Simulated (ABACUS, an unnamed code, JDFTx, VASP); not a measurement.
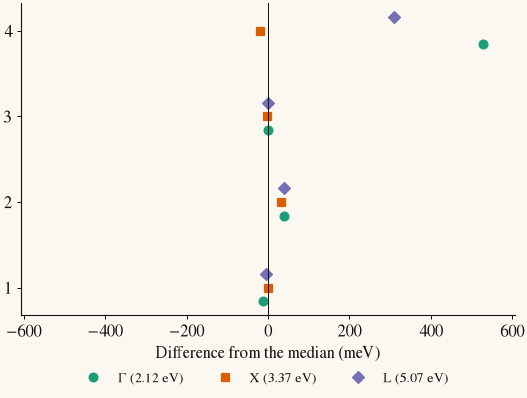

Lowest conduction level at each named k point, counted from the valence-band top at Γ, for zincblende GaN, space group F-43m, 2 atoms in the primitive cell, volume scaled by a factor 0.94; cubic a = 4.415 Å. Four programs ran PBE (no spin polarisation, no spin-orbit coupling) on the same cell and 10×10×10 k mesh. The plot shows each result less the median of the plane-wave runs, which the legend gives. The cell is at 19 GPa in the unnamed code.

The programs are ABACUS LCAO, the unnamed code, JDFTx and VASP. Which number lies farthest out, and which program is it likely to be?

Answer. Number 4, off by +529 meV at Γ; it is ABACUS LCAO (local basis). The numbers: 1 the unnamed code; 2 JDFTx; 3 VASP; 4 ABACUS LCAO.

The plane-wave programs (unnamed code, JDFTx and VASP) agree within 52 meV at these points. ABACUS LCAO departs by up to +529 meV (at Γ).

| program | kind | valence electrons | Γ (eV) | X (eV) | L (eV) |
| --- | --- | --- | --- | --- | --- |
| unnamed code | plane waves | 18 | 2.112 | 3.368 | 5.064 |
| JDFTx | plane waves | 18 | 2.164 | 3.401 | 5.109 |
| VASP | plane waves | 18 | 2.125 | 3.367 | 5.069 |
| ABACUS LCAO | local basis | 18 | 2.653 | 3.349 | 5.377 |

Settings. Unnamed-code PAW, 420 eV cutoff, Fermi-Dirac smearing of 0.05 eV (unnamed code). PseudoDojo-SR-PBE-0.5-standard, 1143 eV cutoff, Fermi-Dirac smearing of 0.05 eV (JDFTx). VASP PAW PBE potentials, release 64 (Ga_d, N), 520 eV cutoff, Fermi-Dirac smearing of 0.05 eV (VASP). PseudoDojo NC SR 0.4.1 PBE standard, DZP LCAO (the cutoffs set its grid) basis, Fermi-Dirac smearing of 0.05 eV (ABACUS).

LDA, GGA and most meta-GGA functionals understate gaps. The usual form of GaN is wurtzite. ABACUS LCAO: the atomic orbitals were generated for these runs and aren't a published set. ABACUS LCAO: the basis of atomic orbitals isn't converged, which shifts gaps and empty levels.

Cost of the runs:

|  | unnamed code | ABACUS | JDFTx | VASP |
| --- | --- | --- | --- | --- |
| wall time | 1.7 s | – | – | – |
| run on | 1 thread | 4 cores (one MPI rank each) | 1 thread | 1 core |
| processor | Intel Xeon at 2.3 GHz | Intel Xeon at 2.6 GHz (Ice Lake) | Arm Neoverse V1 | Intel Xeon Platinum 8375C (Ice Lake) |
| launch command | `dft run input.yaml --threads 1 --pin off --max-ram 3584MiB --backend cpu --events-out ev --progress --plain --runs-dir out` | `OMP_NUM_THREADS=1 mpirun -np 4 abacus > log` | `jdftx -c 1 -i GaN.in -o GaN.out` | `mpirun -np 1 vasp_std > vasp.out` |

Each time is that of a single run on a shared host, so it is rough. A time includes anything else that the run computed. The unnamed code was a development build.
